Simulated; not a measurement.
Consider NaI.

```
Na I
1.0
     0.00000   -3.23640   -3.23640
     0.00000    3.23640   -3.23640
     6.47280    0.00000    0.00000
Na I
2 2
Direct
  0.50000 0.50000 0.50000
  0.00000 0.00000 0.00000
  0.50000 0.50000 0.96910
  0.00000 0.00000 0.46910
```

Space group I4mm; changed on purpose from its base cell (atom 2 (I) moved by (-0.200, +0.000) A along x and y).

Theory: DFT PBE, scalar-relativistic, plane waves, PAW.

Predict the valence pseudo-density and electron localisation function between the atoms.

Na–I (3.04 Å): ρ at the midpoint is about 0.18 e/Å³; the ELF peaks at about 0.80 in the valence shell of I, 1.3 Å from its nucleus, and falls to about 0 next to Na; a largely ionic contact.
Na–I (3.44 Å): the density is about 0.09 e/Å³ at the midpoint, with its minimum of 0.04 e/Å³ about 1.3 Å from Na; the ELF peaks at about 0.80 in the valence shell of I, 1.4 Å from its nucleus, and falls to about 0 next to Na: a closed-shell, largely ionic contact.

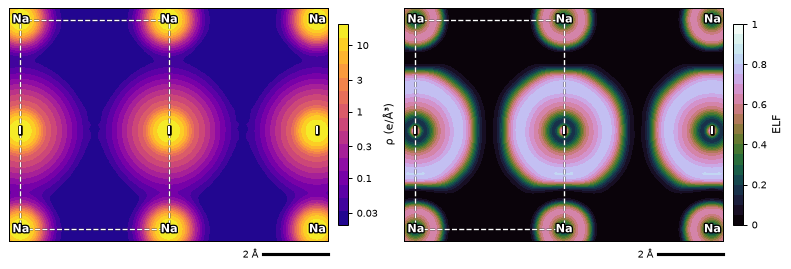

Computed valence pseudo-density and electron localisation function on the (100) plane of the conventional cell, in this order. 

The density is the valence pseudo-density of a PAW calculation; it isn't the true density close to the nuclei.

Time and hardware: the PBE single point behind this (2 atoms in its input) took 4.7 s (wall time) on one thread of Arm Neoverse V1, with a peak memory of 0.33 GiB. Launch command: `dft run input.yaml --threads 1 --pin off --max-ram 2560MiB --backend cpu --events-out ev --progress --plain --runs-dir out`. The host was shared, and the program was a development build.
